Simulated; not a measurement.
# Geometry relaxation of Hf$_{7}$NbO$_{16}$ (charge +1) (part 1 of 3)

- system: Hf$_{7}$NbO$_{16}$ (defect cell, 24 atoms in the cell, total charge +1)
- method: DFT PBEsol, scalar-relativistic, plane waves, PAW, no spin polarisation

The structure derives from a Materials Project entry. It belongs to a series of runs on one base structure; here: Nb_Hf, charge +1, atoms relaxed at the host's cell. Figures and captions count atoms from 1; the log counts them from 0 in places.

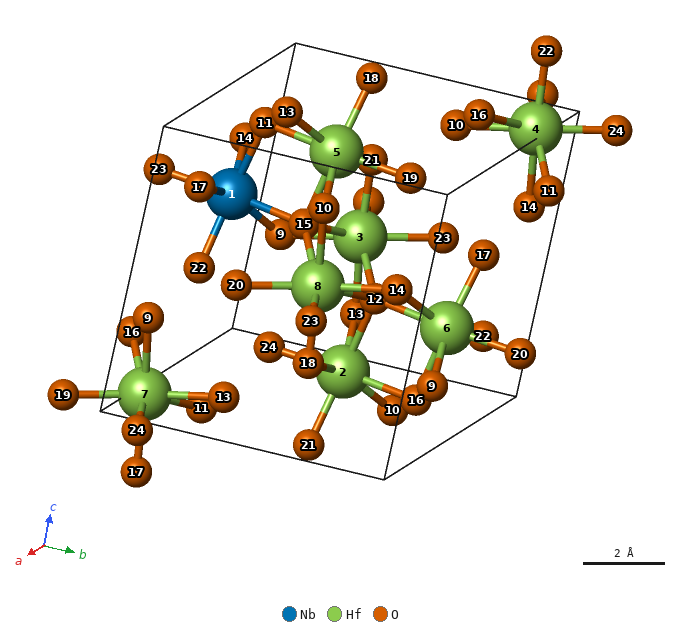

Figure 1. The starting structure (ball-and-stick view of the cell of the calculation, seen at an oblique angle; bonded neighbours outside the cell are drawn too; atoms are numbered from 1 in the order of the input). An atom can appear more than once, as a periodic image.

### The input
```yaml
crystal:
  lattice:
    - [-4.2172844662, 0.0, -5.1949677708]
    - [5.0956762483, 5.1770571954, -0.0019235202]
    - [5.0956762483, -5.1770571954, -0.0019235202]
  atoms:
    - { symbol: Nb, position: [0.2935207071, 0.0095646075, 0.5588562939] }
    - { symbol: Hf, position: [0.2917474889, 0.5131547514, 0.0564442986] }
    - { symbol: Hf, position: [0.2100149255, 0.4395127056, 0.4885592264] }
    - { symbol: Hf, position: [0.2073105102, 0.944709933, 0.9876933514] }
    - { symbol: Hf, position: [0.7075964766, 0.4860938377, 0.9429115929] }
    - { symbol: Hf, position: [0.7078502077, 0.9866290754, 0.4441023379] }
    - { symbol: Hf, position: [0.7913233734, 0.0560465026, 0.0144410102] }
    - { symbol: Hf, position: [0.791780892, 0.5552110878, 0.5124896473] }
    - { symbol: O, position: [0.0207863363, 0.0995927405, 0.3589603501] }
    - { symbol: O, position: [0.020838809, 0.6051879085, 0.8633526202] }
    - { symbol: O, position: [0.4805486028, 0.1387503458, 0.895104585] }
    - { symbol: O, position: [0.4809041283, 0.6376292259, 0.3970422885] }
    - { symbol: O, position: [0.9803496233, 0.3950048469, 0.1389692922] }
    - { symbol: O, position: [0.9817508834, 0.8949289285, 0.6359437332] }
    - { symbol: O, position: [0.5207637975, 0.3605417651, 0.6041616871] }
    - { symbol: O, position: [0.519928861, 0.8647542939, 0.1076962565] }
    - { symbol: O, position: [0.650453186, 0.033317254, 0.6940967553] }
    - { symbol: O, position: [0.6563111168, 0.529795003, 0.1958992793] }
    - { symbol: O, position: [0.8407306492, 0.8039786868, 0.9649427621] }
    - { symbol: O, position: [0.8464104937, 0.3034831727, 0.4708111277] }
    - { symbol: O, position: [0.3456915143, 0.473474875, 0.8053679925] }
    - { symbol: O, position: [0.3425708893, 0.9746292085, 0.3059521848] }
    - { symbol: O, position: [0.1581611295, 0.6980682948, 0.5310208452] }
    - { symbol: O, position: [0.1526553982, 0.1959409491, 0.0251804817] }
  host:
    lattice:
      - [5.0956762483, 0.0, -0.0019235202]
      - [0.0, 5.1770571954, 0.0]
      - [-0.8783917821, 0.0, 5.1968912911]
    atoms:
      - { symbol: Hf, position: [0.2771467363, 0.457045836, 0.7081795823] }
      - { symbol: Hf, position: [0.7228532637, 0.957045836, 0.7918204177] }
      - { symbol: Hf, position: [0.7228532637, 0.542954164, 0.2918204177] }
      - { symbol: Hf, position: [0.2771467363, 0.042954164, 0.2081795823] }
      - { symbol: O, position: [0.4471346445, 0.7418166539, 0.9799930266] }
      - { symbol: O, position: [0.5528653555, 0.2418166539, 0.5200069734] }
      - { symbol: O, position: [0.5528653555, 0.2581833461, 0.0200069734] }
      - { symbol: O, position: [0.4471346445, 0.7581833461, 0.4799930266] }
      - { symbol: O, position: [0.0712348915, 0.3373418277, 0.3408778521] }
      - { symbol: O, position: [0.9287651085, 0.8373418277, 0.1591221479] }
      - { symbol: O, position: [0.9287651085, 0.6626581723, 0.6591221479] }
      - { symbol: O, position: [0.0712348915, 0.1626581723, 0.8408778521] }
total_charge: 1
basis:
  ecutwfc: 420
  xc_grid: 2
kpoints:
  mp_grid: { grid: [2, 2, 2], shift: [0.5, 0.5, 0.5] }
hamiltonian:
  xc: pbesol
scf:
  occupations: { method: gaussian, width: 0.02 }
output:
  forces: true
  stress: false
  eigenvalues: true
  charged_corrections:
    defect_position: [0.29182042, 0.01300649, 0.55596066]
    epsilon: [[20.6256, 0.0, 1.3529], [0.0, 18.8206, 0.0], [1.3529, 0.0, 15.2574]]
  write_density: true
  write_potential: true
  elf: true
  volumetric_format: npy
relax:
  adjacent_minimum: "off"
  f_tol: 0.03
  max_steps: 40
```

Run on 8 threads of Arm Neoverse V1, 24 GiB of memory available, shared host.

Launched with:
```bash
dft run input.yaml --threads 8 --pin off --max-ram 16384MiB --backend cpu --events-out ev --progress --plain --runs-dir out
```

### Output
```
Engine: dft, aarch64-unknown-linux-gnu
Pseudopotentials: kind: paw
Pseudopotential: Nb, paw, valence charge 13, recommended cutoff 420 eV (normal), Nb.paw
Pseudopotential: Hf, paw, valence charge 26, recommended cutoff 420 eV (normal), Hf.paw
Pseudopotential: O, paw, valence charge 6, recommended cutoff 420 eV (normal), O.paw
Functional definition: PBEsol
  exchange = pbesol_x
  correlation = pbesol_c
Crystal: 24 atoms, lattice volume = 274.177 Å³
Basis set: ecut = 420 eV, 5369 PW (Γ), exchange–correlation on 90×100×100 points (8 copies of the dense FFT grid, shifted against one another)
Bands: 174, of which v1, the nominal top of the filled ones, is band 145 counted from 1 (144 counted from 0)
Symmetry: 1 space group operations
Space group: P1 (ITA 1), of the structure as read, at distance tolerance 6.5e-5 Å
k-points: 4 of 8 (time reversal used)
Non-local potential: Nb, projectors of the file, l = 0: 3, l = 1: 2, l = 2: 2, l = 3: 1
Non-local potential: Hf, projectors of the file, l = 0: 3, l = 1: 2, l = 2: 2, l = 3: 3
Non-local potential: O, projectors of the file, l = 0: 2, l = 1: 2, l = 2: 1
PAW form: soft (Blöchl's): semilocal exchange-correlation on the pseudo side does not see the compensation charge
PAW frozen core: Nb, regenerated for the run's functional, and the local potential with it (the file was generated under x = pbe(κ = 0.804, μ = 0.2195149727645171), c = pbe(β = 0.06672455060314922))
PAW frozen core: Hf, regenerated for the run's functional, and the local potential with it (the file was generated under x = pbe(κ = 0.804, μ = 0.2195149727645171), c = pbe(β = 0.06672455060314922))
PAW frozen core: O, regenerated for the run's functional, and the local potential with it (the file was generated under x = pbe(κ = 0.804, μ = 0.2195149727645171), c = pbe(β = 0.06672455060314922))
PAW one-centre angular grid: Nb, 590 points (default); XC on 64 Gauss nodes
PAW one-centre angular grid: Hf, 590 points (default); XC on 64 Gauss nodes
PAW one-centre angular grid: O, 110 points (default); XC on 64 Gauss nodes
Initial density: superposition of atomic densities (neutral atoms scaled as one to the charged cell's electrons: chi_scale 0, normalization atom), corrected by the library's trained network
Initial wavefunctions: pseudopotential atomic-orbital guess
Functional: x = pbesol(κ = 0.804, μ = 0.12345679012345678), c = pbesol(β = 0.046)
SCF iter   1: F=—  HF=-122713.767026 eV  |F-HF|=—  |Δ(HF+E_count)|=         —  Δρ=2.64e-2  dr2=2.86e0  ethr=1.77e-3  ⟨swp⟩=6.0  Hψ=2132  notcnv=0  defer=74
preconditioner: auto → Resta (q_TF=auto, 2.754 Å⁻¹)  ε∞=5.3  [insulator: Δε(μ)=3.072 eV  Ē_g=17.910 eV  σ=0.020 eV  W_gap=1.00  n_scr=100 (ndim 8)  ℏωp=37.1 eV  f_vac=0.067  D(μ)=0.00/eV (n_scr^D=0)  ε∞_Penn≈5.3]
SCF iter   2: F=—  HF=-122713.052681 eV  |F-HF|=—  |Δ(HF+E_count)|=   7.14e-1  Δρ=8.34e-3  dr2=3.06e-1  ethr=9.85e-4  ⟨swp⟩=2.8  Hψ=1266  notcnv=0  defer=96
SCF iter   3: F=—  HF=-122712.949197 eV  |F-HF|=—  |Δ(HF+E_count)|=   1.03e-1  Δρ=4.27e-3  dr2=6.44e-2  ethr=1.05e-4  ⟨swp⟩=3.0  Hψ=1024  notcnv=0  defer=96
SCF iter   4: F=—  HF=-122712.933374 eV  |F-HF|=—  |Δ(HF+E_count)|=   1.58e-2  Δρ=1.85e-3  dr2=9.24e-3  ethr=2.22e-5  ⟨swp⟩=2.5  Hψ=1202  notcnv=0  defer=96
SCF iter   5: F=—  HF=-122712.935527 eV  |F-HF|=—  |Δ(HF+E_count)|=   2.15e-3  Δρ=6.53e-4  dr2=1.61e-3  ethr=3.19e-6  ⟨swp⟩=2.0  Hψ=1293  notcnv=0  defer=96
SCF iter   6: F=—  HF=-122712.934978 eV  |F-HF|=—  |Δ(HF+E_count)|=   5.48e-4  Δρ=4.59e-4  dr2=4.02e-4  ethr=5.55e-7  ⟨swp⟩=2.0  Hψ=1180  notcnv=0  defer=96
SCF iter   7: F=—  HF=-122712.934870 eV  |F-HF|=—  |Δ(HF+E_count)|=   1.08e-4  Δρ=1.14e-4  dr2=4.13e-5  ethr=1.38e-7  ⟨swp⟩=2.0  Hψ=1180  notcnv=0  defer=96
SCF iter   8: F=—  HF=-122712.934895 eV  |F-HF|=—  |Δ(HF+E_count)|=   2.46e-5  Δρ=1.17e-4  dr2=3.31e-5  ethr=7.76e-9  ⟨swp⟩=16.2  Hψ=7482  notcnv=0
SCF iter   9: F=-122712.934890 eV  HF=-122712.934890 eV  |F-HF|=3.75e-7  |Δ(HF+E_count)|=   5.20e-6  Δρ=1.89e-5  dr2=8.72e-7  ethr=7.76e-9  ⟨swp⟩=8.8  Hψ=5547  notcnv=0
SCF 1 converged in 9 iterations: F = -122712.934890 eV  dr2 = 8.72e-7
  greatest PAW one-centre occupation: 0.999 electrons in one spin orbital (limit 2), on the Hf atom at site 6 (counted from 0), in its partial waves of l = 3
relax step   1: F+E_penalty+E_count = -122712.93489019 eV  Δ(F+E_penalty+E_count) = +0.000e0 eV  max|allowed force component| = 1.391e0 eV/Å  Δτ_max = 0.0000 Å  (9 SCF iters, dr2 threshold 2.25e-5 eV, accepted)
Initial density: handed on by an earlier stage of this run
Initial wavefunctions: those handed on with the density
iter 1 solved again at ethr=2.92e-5 eV; its pass at ethr=3.10e-3 eV (dr2=8.47e-2 eV) is discarded
SCF iter   1: F=—  HF=-122713.202957 eV  |F-HF|=—  |Δ(HF+E_count)|=         —  Δρ=6.15e-3  dr2=8.50e-2  ethr=2.92e-5  ⟨swp⟩=2.0  Hψ=2105  notcnv=0  defer=95
preconditioner: auto → Resta (q_TF=auto, 2.754 Å⁻¹)  ε∞=5.4  [insulator: Δε(μ)=3.020 eV  Ē_g=17.710 eV  σ=0.020 eV  W_gap=1.00  n_scr=100 (ndim 8)  ℏωp=37.1 eV  f_vac=0.071  D(μ)=0.00/eV (n_scr^D=0)  ε∞_Penn≈5.4]
SCF iter   2: F=—  HF=-122713.186655 eV  |F-HF|=—  |Δ(HF+E_count)|=   1.63e-2  Δρ=2.85e-3  dr2=1.50e-2  ethr=2.92e-5  ⟨swp⟩=3.0  Hψ=954  notcnv=0  defer=95
SCF iter   3: F=—  HF=-122713.184380 eV  |F-HF|=—  |Δ(HF+E_count)|=   2.28e-3  Δρ=9.63e-4  dr2=2.12e-3  ethr=5.16e-6  ⟨swp⟩=2.0  Hψ=1191  notcnv=0  defer=95
SCF iter   4: F=—  HF=-122713.184030 eV  |F-HF|=—  |Δ(HF+E_count)|=   3.50e-4  Δρ=3.54e-4  dr2=2.72e-4  ethr=7.31e-7  ⟨swp⟩=2.0  Hψ=1072  notcnv=0  defer=95
SCF iter   5: F=—  HF=-122713.183999 eV  |F-HF|=—  |Δ(HF+E_count)|=   3.08e-5  Δρ=1.01e-4  dr2=2.84e-5  ethr=3.45e-8  ⟨swp⟩=16.0  Hψ=6655  notcnv=0
SCF iter   6: F=-122713.183990 eV  HF=-122713.183997 eV  |F-HF|=6.76e-6  |Δ(HF+E_count)|=   2.50e-6  Δρ=5.30e-5  dr2=8.71e-6  ethr=9.78e-9  ⟨swp⟩=11.0  Hψ=6662  notcnv=0
SCF 2 converged in 6 iterations: F = -122713.183990 eV  dr2 = 8.71e-6
  greatest PAW one-centre occupation: 0.999 electrons in one spin orbital (limit 2), on the Hf atom at site 3 (counted from 0), in its partial waves of l = 3
relax step   2: F+E_penalty+E_count = -122713.18398990 eV  Δ(F+E_penalty+E_count) = -2.491e-1 eV  max|allowed force component| = 4.062e-1 eV/Å  Δτ_max = 0.0859 Å  (6 SCF iters, dr2 threshold 1.00e-4 eV, accepted)
SCF iter   1: F=—  HF=-122713.211819 eV  |F-HF|=—  |Δ(HF+E_count)|=         —  Δρ=2.72e-3  dr2=1.21e-2  ethr=2.79e-5  ⟨swp⟩=3.0  Hψ=1426  notcnv=0  defer=95
preconditioner: auto → Resta (q_TF=auto, 2.754 Å⁻¹)  ε∞=5.4  [insulator: Δε(μ)=3.095 eV  Ē_g=17.714 eV  σ=0.020 eV  W_gap=1.00  n_scr=100 (ndim 8)  ℏωp=37.1 eV  f_vac=0.071  D(μ)=0.00/eV (n_scr^D=0)  ε∞_Penn≈5.4]
SCF iter   2: F=—  HF=-122713.209148 eV  |F-HF|=—  |Δ(HF+E_count)|=   2.67e-3  Δρ=1.29e-3  dr2=2.15e-3  ethr=4.17e-6  ⟨swp⟩=2.0  Hψ=854  notcnv=0  defer=95
SCF iter   3: F=—  HF=-122713.208696 eV  |F-HF|=—  |Δ(HF+E_count)|=   4.52e-4  Δρ=5.06e-4  dr2=4.82e-4  ethr=7.41e-7  ⟨swp⟩=2.0  Hψ=1158  notcnv=0  defer=95
SCF iter   4: F=—  HF=-122713.208623 eV  |F-HF|=—  |Δ(HF+E_count)|=   7.31e-5  Δρ=1.37e-4  dr2=4.00e-5  ethr=1.66e-7  ⟨swp⟩=2.0  Hψ=1041  notcnv=0  defer=95
SCF iter   5: F=-122713.208617 eV  HF=-122713.208621 eV  |F-HF|=4.04e-6  |Δ(HF+E_count)|=   1.75e-6  Δρ=4.24e-5  dr2=5.07e-6  ethr=3.56e-9  ⟨swp⟩=15.5  Hψ=7076  notcnv=0
SCF 3 converged in 5 iterations: F = -122713.208617 eV  dr2 = 5.07e-6
relax step   3: F+E_penalty+E_count = -122713.20861671 eV  Δ(F+E_penalty+E_count) = -2.463e-2 eV  max|allowed force component| = 2.309e-1 eV/Å  Δτ_max = 0.0215 Å  (5 SCF iters, dr2 threshold 1.03e-5 eV, accepted)
SCF iter   1: F=—  HF=-122713.229445 eV  |F-HF|=—  |Δ(HF+E_count)|=         —  Δρ=3.97e-3  dr2=3.53e-2  ethr=1.26e-4  ⟨swp⟩=4.0  Hψ=1455  notcnv=0  defer=96
preconditioner: auto → Resta (q_TF=auto, 2.754 Å⁻¹)  ε∞=5.4  [insulator: Δε(μ)=3.138 eV  Ē_g=17.722 eV  σ=0.020 eV  W_gap=1.00  n_scr=100 (ndim 8)  ℏωp=37.1 eV  f_vac=0.071  D(μ)=0.00/eV (n_scr^D=0)  ε∞_Penn≈5.4]
SCF iter   2: F=—  HF=-122713.222929 eV  |F-HF|=—  |Δ(HF+E_count)|=   6.52e-3  Δρ=2.08e-3  dr2=7.25e-3  ethr=1.22e-5  ⟨swp⟩=2.0  Hψ=824  notcnv=0  defer=96
SCF iter   3: F=—  HF=-122713.221665 eV  |F-HF|=—  |Δ(HF+E_count)|=   1.26e-3  Δρ=8.76e-4  dr2=2.09e-3  ethr=2.50e-6  ⟨swp⟩=2.0  Hψ=1156  notcnv=0  defer=96
SCF iter   4: F=—  HF=-122713.221315 eV  |F-HF|=—  |Δ(HF+E_count)|=   3.50e-4  Δρ=2.25e-4  dr2=1.12e-4  ethr=7.19e-7  ⟨swp⟩=2.0  Hψ=1039  notcnv=0  defer=96
SCF iter   5: F=—  HF=-122713.221312 eV  |F-HF|=—  |Δ(HF+E_count)|=   2.99e-6  Δρ=7.72e-5  dr2=1.38e-5  ethr=3.86e-8  ⟨swp⟩=2.0  Hψ=1147  notcnv=0  defer=96
SCF iter   6: F=-122713.221311 eV  HF=-122713.221312 eV  |F-HF|=1.24e-6  |Δ(HF+E_count)|=   1.43e-7  Δρ=3.65e-5  dr2=3.20e-6  ethr=1.57e-9  ⟨swp⟩=15.2  Hψ=6909  notcnv=0
SCF 4 converged in 6 iterations: F = -122713.221311 eV  dr2 = 3.20e-6
relax step   4: F+E_penalty+E_count = -122713.22131061 eV  Δ(F+E_penalty+E_count) = -1.269e-2 eV  max|allowed force component| = 8.073e-2 eV/Å  Δτ_max = 0.0352 Å  (6 SCF iters, dr2 threshold 4.55e-6 eV, accepted)
SCF iter   1: F=—  HF=-122713.224031 eV  |F-HF|=—  |Δ(HF+E_count)|=         —  Δρ=1.22e-3  dr2=2.10e-3  ethr=1.51e-5  ⟨swp⟩=3.0  Hψ=1311  notcnv=0  defer=96
preconditioner: auto → Resta (q_TF=auto, 2.754 Å⁻¹)  ε∞=5.4  [insulator: Δε(μ)=3.154 eV  Ē_g=17.721 eV  σ=0.020 eV  W_gap=1.00  n_scr=100 (ndim 8)  ℏωp=37.1 eV  f_vac=0.071  D(μ)=0.00/eV (n_scr^D=0)  ε∞_Penn≈5.4]
SCF iter   2: F=—  HF=-122713.223694 eV  |F-HF|=—  |Δ(HF+E_count)|=   3.38e-4  Δρ=6.25e-4  dr2=5.21e-4  ethr=7.24e-7  ⟨swp⟩=1.0  Hψ=804  notcnv=0  defer=96
SCF iter   3: F=—  HF=-122713.223626 eV  |F-HF|=—  |Δ(HF+E_count)|=   6.73e-5  Δρ=2.39e-4  dr2=1.23e-4  ethr=1.80e-7  ⟨swp⟩=2.0  Hψ=1136  notcnv=0  defer=96
SCF iter   4: F=—  HF=-122713.223613 eV  |F-HF|=—  |Δ(HF+E_count)|=   1.29e-5  Δρ=6.17e-5  dr2=9.60e-6  ethr=4.23e-8  ⟨swp⟩=2.0  Hψ=1049  notcnv=0  defer=96
SCF iter   5: F=—  HF=-122713.223593 eV  |F-HF|=—  |Δ(HF+E_count)|=   1.98e-5  Δρ=2.06e-5  dr2=1.07e-6  ethr=3.31e-9  ⟨swp⟩=2.0  Hψ=1070  notcnv=0  defer=96
SCF iter   6: F=—  HF=-122713.223594 eV  |F-HF|=—  |Δ(HF+E_count)|=   6.33e-9  Δρ=9.69e-6  dr2=2.13e-7  ethr=3.70e-10  ⟨swp⟩=2.0  Hψ=1052  notcnv=0  defer=96
SCF iter   7: F=-122713.223594 eV  HF=-122713.223594 eV  |F-HF|=2.24e-9  |Δ(HF+E_count)|=   2.56e-8  Δρ=2.79e-6  dr2=2.12e-8  ethr=3.45e-11  ⟨swp⟩=13.0  Hψ=5292  notcnv=0
SCF 5 converged in 7 iterations: F = -122713.223594 eV  dr2 = 2.12e-8
relax step   5: F+E_penalty+E_count = -122713.22359353 eV  Δ(F+E_penalty+E_count) = -2.283e-3 eV  max|allowed force component| = 3.293e-2 eV/Å  Δτ_max = 0.0184 Å  (7 SCF iters, accepted)
SCF iter   1: F=—  HF=-122713.223794 eV  |F-HF|=—  |Δ(HF+E_count)|=         —  Δρ=3.18e-4  dr2=2.06e-4  ethr=2.40e-7  ⟨swp⟩=2.0  Hψ=1404  notcnv=0  defer=96
preconditioner: auto → Resta (q_TF=auto, 2.754 Å⁻¹)  ε∞=5.4  [insulator: Δε(μ)=3.145 eV  Ē_g=17.720 eV  σ=0.020 eV  W_gap=1.00  n_scr=100 (ndim 8)  ℏωp=37.1 eV  f_vac=0.071  D(μ)=0.00/eV (n_scr^D=0)  ε∞_Penn≈5.4]
SCF iter   2: F=—  HF=-122713.223753 eV  |F-HF|=—  |Δ(HF+E_count)|=   4.09e-5  Δρ=1.46e-4  dr2=3.23e-5  ethr=7.09e-8  ⟨swp⟩=1.0  Hψ=804  notcnv=0  defer=96
SCF iter   3: F=—  HF=-122713.223736 eV  |F-HF|=—  |Δ(HF+E_count)|=   1.74e-5  Δρ=5.79e-5  dr2=6.97e-6  ethr=1.11e-8  ⟨swp⟩=2.0  Hψ=1136  notcnv=0  defer=96
SCF iter   4: F=—  HF=-122713.223735 eV  |F-HF|=—  |Δ(HF+E_count)|=   9.86e-7  Δρ=1.70e-5  dr2=6.23e-7  ethr=2.40e-9  ⟨swp⟩=2.0  Hψ=1035  notcnv=0  defer=96
SCF iter   5: F=—  HF=-122713.223735 eV  |F-HF|=—  |Δ(HF+E_count)|=   1.56e-8  Δρ=7.67e-6  dr2=1.65e-7  ethr=3.45e-11  ⟨swp⟩=11.8  Hψ=5272  notcnv=0
SCF iter   6: F=-122713.223735 eV  HF=-122713.223735 eV  |F-HF|=9.46e-10  |Δ(HF+E_count)|=   2.61e-8  Δρ=2.60e-6  dr2=1.69e-8  ethr=3.45e-11  ⟨swp⟩=8.0  Hψ=4412  notcnv=0
SCF 6 converged in 6 iterations: F = -122713.223735 eV  dr2 = 1.69e-8
relax step   6: F+E_penalty+E_count = -122713.22373495 eV  Δ(F+E_penalty+E_count) = -1.414e-4 eV  max|allowed force component| = 6.017e-3 eV/Å  Δτ_max = 0.0023 Å  (6 SCF iters, accepted)
```

Run time: the PBEsol relaxation behind this (24 atoms in its input) took 37 s of wall time on 8 threads of Arm Neoverse V1. The machine was shared with other jobs. The program was a development build.
